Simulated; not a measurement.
# Rh (P6_3/mmc): notebook

One crystal, Rh, is run at these levels: LDA; tasks: single point, equation of state.

Program: an electronic-structure code. These are calculated values, not measurements. Logs are shortened: lines on timing, memory, paths and dates and some standing lists are left out, and cuts for length are marked.

### Step 1. Starting point

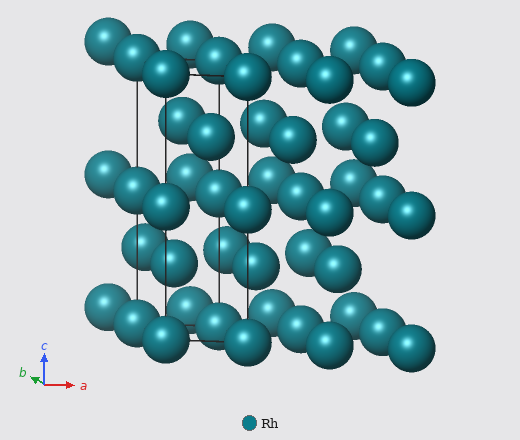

The structure, seen slightly off an axis (rhodium blue).

This isn't the form of Rh at room conditions, which is fcc.

### Step 2. Single point, LDA, 12.97 Å³/atom (volume scaled by 0.94)

input.yaml

```yaml
crystal:
  lattice:
    - [2.6367956413, 0.0, 0.0]
    - [-1.3183978206, 2.28353201, 0.0]
    - [0.0, 0.0, 8.6184672829]
  atoms:
    - { symbol: Rh, position: [0.6666666667, 0.3333333333, 0.75] }
    - { symbol: Rh, position: [0.0, 0.0, 0.5] }
    - { symbol: Rh, position: [0.3333333333, 0.6666666667, 0.25] }
    - { symbol: Rh, position: [0.0, 0.0, 0.0] }
hamiltonian:
  xc: lda
  pseudopotentials: { kind: paw }
kpoints:
  mp_grid: { grid: [11, 11, 3] }
scf:
  occupations: { method: fermi_dirac, width: 0.05 }
output:
  forces: true
  stress: true
  eigenvalues: true
  write_density: true
  write_potential: true
  elf: true
  volumetric_format: npy
```

Potentials or basis: built-in PAW.

The run is started by

```
$ dft run input.yaml --threads 2 --pin off --max-ram 5632MiB --backend cpu --events-out ev --progress --plain --runs-dir out
```

The program printed:

```text
Warning: RAYON_NUM_THREADS=2 ignored (pool sized by the plan → 2); use --threads N
Engine: dft, aarch64-unknown-linux-gnu
Pseudopotentials: kind: paw
Pseudopotential: Rh, paw, valence charge 17, recommended cutoff 420 eV (normal), Rh.paw
Functional definition: SPW92
  exchange = slater_x
  correlation = pw_c
Crystal: 4 atoms, lattice volume = 51.894 Å³
Basis set: ecut = 420 eV, 1031 PW (Γ)
Bands: 41, of which v1, the nominal top of the filled ones, is band 34 counted from 1 (33 counted from 0)
Symmetry: 24 space group operations
Space group: P63/mmc (ITA 194), of the structure as read, at distance tolerance 3.7e-5 Å
k-points: 32 of 363
Non-local potential: Rh, projectors of the file, l = 0: 3, l = 1: 2, l = 2: 2, l = 3: 1
PAW form: soft (Blöchl's): semilocal exchange-correlation on the pseudo side does not see the compensation charge
PAW frozen core: Rh, regenerated for the run's functional, and the local potential with it (the file was generated under x = pbe(κ = 0.804, μ = 0.2195149727645171), c = pbe(β = 0.06672455060314922))
PAW one-centre angular grid: Rh, 590 points (default); XC on 64 Gauss nodes
Initial density: superposition of atomic densities (neutral atoms: chi_scale 0, normalization atom), corrected by the library's trained network
Initial wavefunctions: pseudopotential atomic-orbital guess
Functional: x = slater, c = lda
SCF iter   1: F=—  HF=-25114.512965 eV  |F-HF|=—  |Δ(HF+E_count)|=         —  Δρ=1.23e-2  dr2=4.39e-2  ethr=1.77e-3  ⟨swp⟩=6.2  Hψ=4567  notcnv=0  defer=1
preconditioner: auto → Kerker (q_TF=auto, 2.854 Å⁻¹)  [metal: Δε(μ)=0.006 eV  Ē_g=7.032 eV  σ=0.050 eV  W_gap=0.03  n_scr=24 (ndim 8)  ℏωp=30.9 eV  f_vac=0.000  D(μ)=5.88/eV (n_scr^D=66)]
SCF iter   2: F=—  HF=-25114.506826 eV  |F-HF|=—  |Δ(HF+E_count)|=   6.14e-3  Δρ=6.18e-3  dr2=9.37e-3  ethr=6.45e-5  ⟨swp⟩=2.6  Hψ=2153  notcnv=0  defer=9
SCF iter   3: F=—  HF=-25114.504124 eV  |F-HF|=—  |Δ(HF+E_count)|=   2.70e-3  Δρ=8.60e-4  dr2=1.12e-4  ethr=1.38e-5  ⟨swp⟩=2.0  Hψ=1835  notcnv=0  defer=9
SCF iter   4: F=—  HF=-25114.504119 eV  |F-HF|=—  |Δ(HF+E_count)|=   4.12e-6  Δρ=1.00e-4  dr2=3.77e-6  ethr=1.64e-7  ⟨swp⟩=2.2  Hψ=2295  notcnv=0  defer=9
SCF iter   5: F=—  HF=-25114.504121 eV  |F-HF|=—  |Δ(HF+E_count)|=   1.94e-6  Δρ=2.56e-5  dr2=2.13e-7  ethr=5.55e-9  ⟨swp⟩=2.2  Hψ=1656  notcnv=0  defer=9
SCF iter   6: F=-25114.504121 eV  HF=-25114.504121 eV  |F-HF|=5.31e-9  |Δ(HF+E_count)|=   3.27e-8  Δρ=3.52e-6  dr2=8.16e-9  ethr=1.47e-10  ⟨swp⟩=9.2  Hψ=7778  notcnv=0
SCF 1 converged in 6 iterations: F = -25114.504121 eV  dr2 = 8.16e-9
SCF converged after 6 iterations
Free energy (F): -25114.504121 eV
Harris-Foulkes:  -25114.504121 eV  (|F-HF|=5.31e-9)
Internal energy: -25114.457034 eV  (E = F + TS)
E sigma→0 (E₀):  -25114.480578 eV
Entropy (-TS):   -0.047087 eV (-11.772 meV/atom)
Fermi energy:    23.811039 eV
--- Per-component energies (eV) ---
  E_band       = -258.207980
  E_kinetic    = 2302.547935
  E_local      = -5988.926369  (includes V_loc(G=0)·N_el)
  E_nonlocal   = 1441.195859
  E_hartree    = 2100.461673
  E_xc         = -886.165681
  E_vxc        = -1117.498155  (∫ρ·V_xc dr)
  E_paw        = -13855.658103  (= ΣΔE_a)
  E_vpaw       = -1096.451377  (= ΣTr[D̂ρ^β])
  E_aug_tail   = 0.002926  (compensation charges beyond the density's cutoff)
  E_ewald      = -10230.405202
  E_core_change = 2.489929  (= ΣΔE_core)
  E_smearing   = -0.047087  (= −TS)
  E_closure    = 0.000000  (closes the sum)
  Σ components = -25114.504121   (vs F -25114.504121, Δ=0.00e0)
--- Forces (eV/Å), atoms counted from 1 ---
  atom   1  Rh     0.00000000     0.00000000     0.00000000
  atom   2  Rh     0.00000000    -0.00000000     0.00000000
  atom   3  Rh    -0.00000000    -0.00000000    -0.00000000
  atom   4  Rh    -0.00000000     0.00000000    -0.00000000
  max |Σ_I F_I| component: 9.25e-18 eV/Å
--- Stress (GPa, compression-positive) ---
        7.660092       0.000000      -0.000000
        0.000000       7.660092       0.000000
       -0.000000       0.000000       5.727834
  P = ⅓ Tr σ = 7.0160 GPa (70.160 kbar)
--- Band table (eV; the first three rows and the last of 32) ---
  k-point 0: bands = ["-55.1174", "-55.0472", "-55.0421", "-54.9713", "-23.4740", "-23.0322", "-23.0315", "-22.6816", "-22.6816", "-22.6245", "-22.6245", "-22.6161", "-22.6161", "-22.5720", "-22.5584", "-22.5584", "15.2987", "17.1095", "17.1380", "17.1532", "20.2672", "20.3014", "20.3283", "20.3283", "20.3713", "20.3713", "20.3734", "20.7955", "20.7955", "20.9064", "20.9064", "22.2291", "22.2291", "22.8807", "22.8807", "23.4372", "23.4372", "24.2925", "24.2925", "24.3944", "32.9003"]
  k-point 1: bands = ["-55.1077", "-55.0812", "-55.0080", "-54.9811", "-23.4157", "-23.2550", "-22.8043", "-22.6735", "-22.6735", "-22.6513", "-22.6513", "-22.6347", "-22.5892", "-22.5892", "-22.5667", "-22.5667", "15.5917", "16.3632", "17.1857", "17.3223", "20.0418", "20.2528", "20.4086", "20.4086", "20.4584", "20.4584", "20.6791", "20.6791", "20.7651", "20.7651", "21.5922", "22.4098", "22.4098", "22.7222", "22.7222", "23.4101", "23.6878", "23.6878", "24.1042", "24.1042", "34.1735"]
  k-point 2: bands = ["-55.1071", "-55.0395", "-55.0344", "-54.9662", "-23.4505", "-23.0382", "-23.0380", "-22.7366", "-22.6992", "-22.6674", "-22.6584", "-22.6378", "-22.6295", "-22.6150", "-22.5808", "-22.5674", "15.6093", "17.3519", "17.4258", "17.4437", "19.7672", "20.0046", "20.1780", "20.1958", "20.2933", "20.5466", "20.5492", "20.8470", "21.0318", "21.0563", "21.1236", "21.8688", "22.0091", "22.6496", "22.9678", "23.3300", "23.4031", "23.6174", "24.3310", "26.3849", "32.8389"]
  k-point 31: bands = ["-54.9427", "-54.9402", "-54.9312", "-54.9288", "-23.2931", "-23.2787", "-23.2340", "-23.2082", "-23.1085", "-23.0892", "-23.0449", "-22.9866", "-22.8689", "-22.8084", "-22.7822", "-22.7614", "18.0191", "18.1052", "18.6782", "18.6822", "18.8667", "19.0596", "19.3152", "19.5118", "20.1780", "20.3286", "20.4605", "20.7597", "21.7070", "21.8826", "22.6646", "22.8697", "23.8127", "24.0443", "24.2040", "24.3250", "29.9559", "30.2415", "31.0669", "31.0817", "32.5595"]
```

It took 2 s on 2 threads of Arm Neoverse V2, shared host; peak memory 0.33 GiB.

What came out:

```
Free energy            : -25114.5041 eV
Pressure               : 7.0 GPa
Band gap on the k mesh : none (metal or under the smearing width)
```

Caveat: the PAW data sets come from PBE, with cores solved anew for the run's functional, which leaves a small shift of forces and pressure.

### Step 3. Single point, LDA, 13.25 Å³/atom (volume scaled by 0.96)

input.yaml: that of step 2 with these lines changed.

```diff
@@ -2,5 +2,5 @@
   lattice:
-    - [2.6367956413, 0.0, 0.0]
-    - [-1.3183978206, 2.28353201, 0.0]
-    - [0.0, 0.0, 8.6184672829]
+    - [2.6553652365, 0.0, 0.0]
+    - [-1.3276826182, 2.2996137512, 0.0]
+    - [0.0, 0.0, 8.6791627142]
   atoms:
@@ -21,5 +21 @@
   eigenvalues: true
-  write_density: true
-  write_potential: true
-  elf: true
-  volumetric_format: npy
```

Potentials or basis: built-in PAW.

The run is started by

```
$ dft run input.yaml --threads 2 --pin off --max-ram 5632MiB --backend cpu --events-out ev --progress --plain --runs-dir out
```

It took 1.4 s on 2 threads of Arm Neoverse V2, shared host; peak memory 0.33 GiB.

Results (log left out):

- Free energy: -25114.5277 eV
- Pressure: 0.0 GPa
- Band gap on the k mesh: none (metal or under the smearing width)

Caveat: the PAW data sets come from PBE, with cores solved anew for the run's functional, which leaves a small shift of forces and pressure.

### Step 4. Single point, LDA, 13.53 Å³/atom (volume scaled by 0.98)

input.yaml: that of step 3 with these lines changed.

```diff
@@ -2,5 +2,5 @@
   lattice:
-    - [2.6553652365, 0.0, 0.0]
-    - [-1.3276826182, 2.2996137512, 0.0]
-    - [0.0, 0.0, 8.6791627142]
+    - [2.6736786789, 0.0, 0.0]
+    - [-1.3368393395, 2.3154736575, 0.0]
+    - [0.0, 0.0, 8.7390209003]
   atoms:
```

The run is started by

```
$ dft run input.yaml --threads 2 --pin off --max-ram 5632MiB --backend cpu --events-out ev --progress --plain --runs-dir out
```

Wall time 1.4 s (2 threads of Arm Neoverse V2, shared host); peak memory 0.33 GiB.

The run converged. Its results:

| Property | Result |
| --- | --- |
| Free energy | -25114.5060 eV |
| Pressure | -6.2 GPa |
| Band gap on the k mesh | none (metal or under the smearing width) |

Caveat: the PAW data sets come from PBE, with cores solved anew for the run's functional, which leaves a small shift of forces and pressure.

### Step 5. Single point, LDA, 13.80 Å³/atom

input.yaml: that of step 4 with these lines changed.

```diff
@@ -2,5 +2,5 @@
   lattice:
-    - [2.6736786789, 0.0, 0.0]
-    - [-1.3368393395, 2.3154736575, 0.0]
-    - [0.0, 0.0, 8.7390209003]
+    - [2.6917446234, 0.0, 0.0]
+    - [-1.3458723117, 2.3311192244, 0.0]
+    - [0.0, 0.0, 8.79807013]
   atoms:
```

The run is started by

```
$ dft run input.yaml --threads 2 --pin off --max-ram 5632MiB --backend cpu --events-out ev --progress --plain --runs-dir out
```

Wall time 1.5 s (2 threads of Arm Neoverse V2, shared host); peak memory 0.33 GiB.

It converged, with:

```yaml
Free_energy: -25114.4442 eV
Pressure: -11.6 GPa
Band_gap_on_the_k_mesh: none (metal or under the smearing width)
```

Caveat: the PAW data sets come from PBE, with cores solved anew for the run's functional, which leaves a small shift of forces and pressure.

### Step 6. Single point, LDA, 14.08 Å³/atom (volume scaled by 1.02)

input.yaml: that of step 5 with these lines changed.

```diff
@@ -2,5 +2,5 @@
   lattice:
-    - [2.6917446234, 0.0, 0.0]
-    - [-1.3458723117, 2.3311192244, 0.0]
-    - [0.0, 0.0, 8.79807013]
+    - [2.7095712663, 0.0, 0.0]
+    - [-1.3547856331, 2.34655755, 0.0]
+    - [0.0, 0.0, 8.8563371932]
   atoms:
@@ -21 +21,5 @@
   eigenvalues: true
+  write_density: true
+  write_potential: true
+  elf: true
+  volumetric_format: npy
```

Potentials or basis: built-in PAW.

The run is started by

```
$ dft run input.yaml --threads 2 --pin off --max-ram 5632MiB --backend cpu --events-out ev --progress --plain --runs-dir out
```

Wall time 2.1 s (2 threads of Arm Neoverse V2, shared host); peak memory 0.34 GiB.

Results (log left out):

```
Free energy            : -25114.3471 eV
Pressure               : -16.4 GPa
Band gap on the k mesh : none (metal or under the smearing width)
```

Caveat: the PAW data sets come from PBE, with cores solved anew for the run's functional, which leaves a small shift of forces and pressure.

### Step 7. Single point, LDA, 14.35 Å³/atom (volume scaled by 1.04)

input.yaml: that of step 6 with these lines changed.

```diff
@@ -2,5 +2,5 @@
   lattice:
-    - [2.7095712663, 0.0, 0.0]
-    - [-1.3547856331, 2.34655755, 0.0]
-    - [0.0, 0.0, 8.8563371932]
+    - [2.7271663779, 0.0, 0.0]
+    - [-1.3635831889, 2.3617953636, 0.0]
+    - [0.0, 0.0, 8.9138474877]
   atoms:
```

The run is started by

```
$ dft run input.yaml --threads 2 --pin off --max-ram 5632MiB --backend cpu --events-out ev --progress --plain --runs-dir out
```

It took 2.1 s on 2 threads of Arm Neoverse V2, shared host; peak memory 0.34 GiB.

Results (log left out):

```yaml
Free_energy: -25114.2192 eV
Pressure: -20.6 GPa
Band_gap_on_the_k_mesh: none (metal or under the smearing width)
```

Caveat: the PAW data sets come from PBE, with cores solved anew for the run's functional, which leaves a small shift of forces and pressure.

### Step 8. Single point, LDA, 14.63 Å³/atom (volume scaled by 1.06)

input.yaml: that of step 7 with these lines changed.

```diff
@@ -2,5 +2,5 @@
   lattice:
-    - [2.7271663779, 0.0, 0.0]
-    - [-1.3635831889, 2.3617953636, 0.0]
-    - [0.0, 0.0, 8.9138474877]
+    - [2.7445373327, 0.0, 0.0]
+    - [-1.3722686664, 2.3768390518, 0.0]
+    - [0.0, 0.0, 8.9706251171]
   atoms:
@@ -21,5 +21 @@
   eigenvalues: true
-  write_density: true
-  write_potential: true
-  elf: true
-  volumetric_format: npy
```

The run is started by

```
$ dft run input.yaml --threads 2 --pin off --max-ram 5632MiB --backend cpu --events-out ev --progress --plain --runs-dir out
```

Run time: 1.5 s. Hardware: 2 threads of Arm Neoverse V2, shared host; peak memory 0.34 GiB.

It converged, with:

| Item | Value |
| --- | --- |
| Free energy | -25114.0641 eV |
| Pressure | -24.3 GPa |
| Band gap on the k mesh | none (metal or under the smearing width) |

Caveat: the PAW data sets come from PBE, with cores solved anew for the run's functional, which leaves a small shift of forces and pressure.

### Step 9. Equation of state, LDA

Potentials or basis: built-in PAW.

This step only gathers the single runs of the series.

What came out:

| Item | Value |
| --- | --- |
| Equilibrium volume | 13.25 Å³/atom |
| Bulk modulus at fixed shape and positions | 316 GPa |
| Pressure derivative of the bulk modulus | 5.1 |

Energy against volume, from the lowest point:
```tsv
volume (Å³/atom)	energy (meV/atom)
12.973	5.91
13.249	0.00
13.525	5.44
13.801	20.90
14.078	45.15
14.354	77.14
14.630	115.92
```

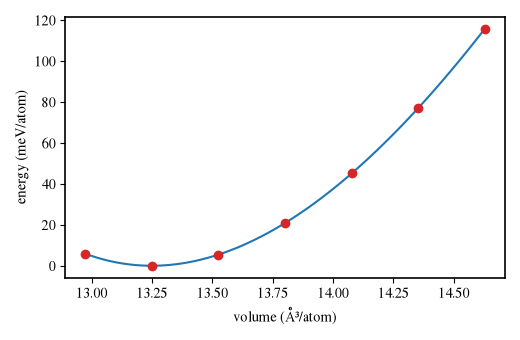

Energy against volume with the fitted curve.

Caveat: the cell was scaled at fixed shape and fractional positions, which overstates the stiffness of a crystal with free parameters, most of all of layers and chains.
